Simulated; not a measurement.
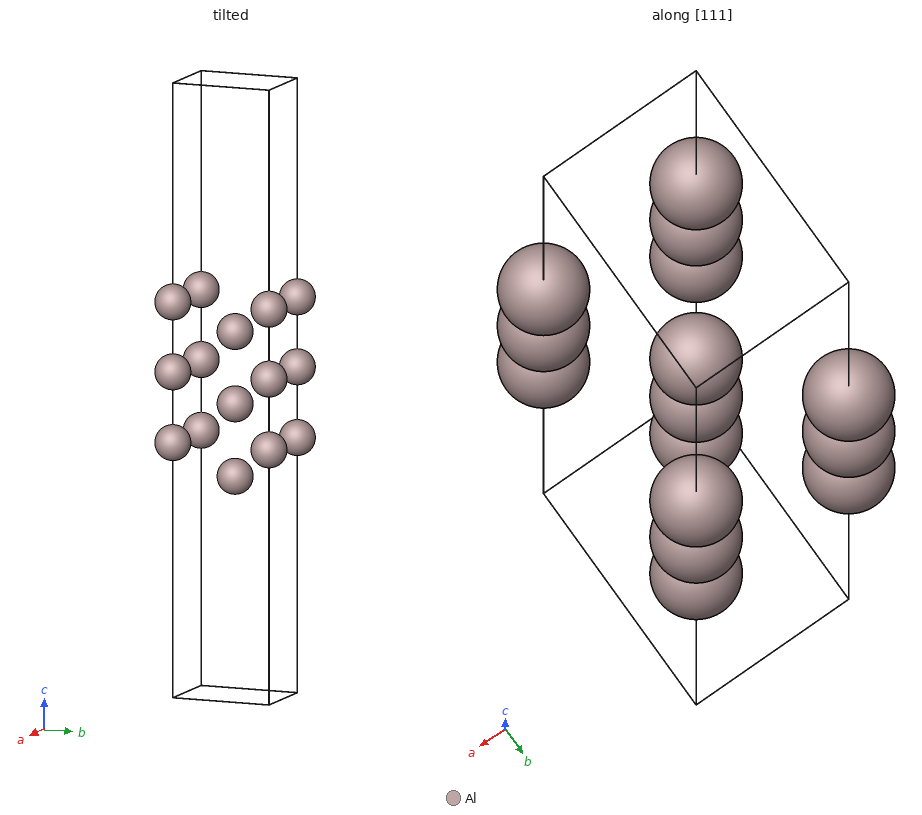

The crystal in a spheres-only representation, seen slightly off an axis and along [111]. The lines enclose the simulation cell; boundary atoms appear with their images. Cell: a = 2.839 Å, b = 4.016 Å, c = 24.099 Å, α = 90.00°, β = 90.00°, γ = 90.00°.

- The element is aluminium.
- The cell holds six atoms.

Starting structure: a structure as deposited in the Crystallography Open Database, from which, or from its relaxed cell, a slab was cut. The atoms were relaxed in a fixed cell with DFT PBEsol, scalar-relativistic, plane waves, PAW, but for three held in place.

A run of the PBEsol relaxation behind this (6 atoms in its input) took 24 s of wall time on one thread of Intel Xeon 6975P-C (Granite Rapids), with a peak memory of 0.49 GiB. The host was shared, and the program was a development build.
